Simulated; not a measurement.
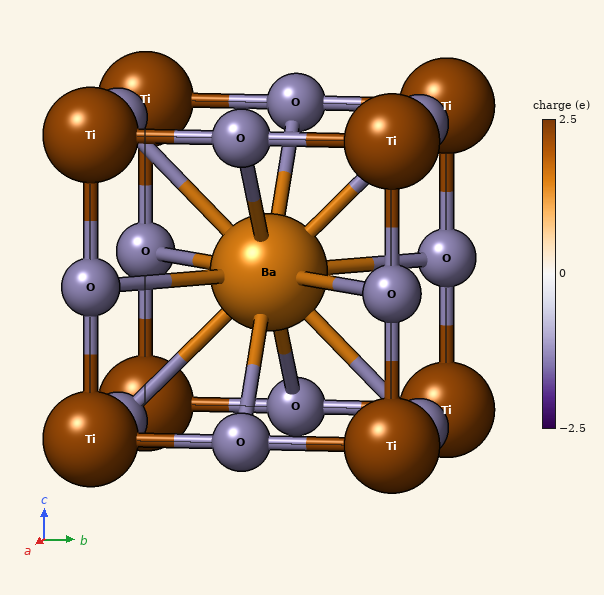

Shown here is a ball-and-stick view of the crystal, taken slightly off an axis. The simulation cell is drawn as a box. The atoms of this BaTiO3 cell are coloured by their Bader charge.

Computational set-up: DFT PBE, scalar-relativistic, plane waves, PAW, an energy cutoff of 420 eV, k-grid 8×8×8, Gaussian smearing of 0.02 eV, no spin polarisation.

> Interpret the colouring.

Most positive: Ti; most negative: O. Charges: about Ba +1.5 e; Ti +2.2 e; O -1.3 e.

The structure was taken from a structure as deposited in the Crystallography Open Database. Earlier steps of the study may have refined or changed the cell and positions. It was the input of a calculation with the program.

Cost: the PBE single point behind this (5 atoms in its input) took 33 s of wall time on one thread of Intel Xeon Platinum 8488C (Sapphire Rapids). The host was shared with other jobs. The program was a development build.
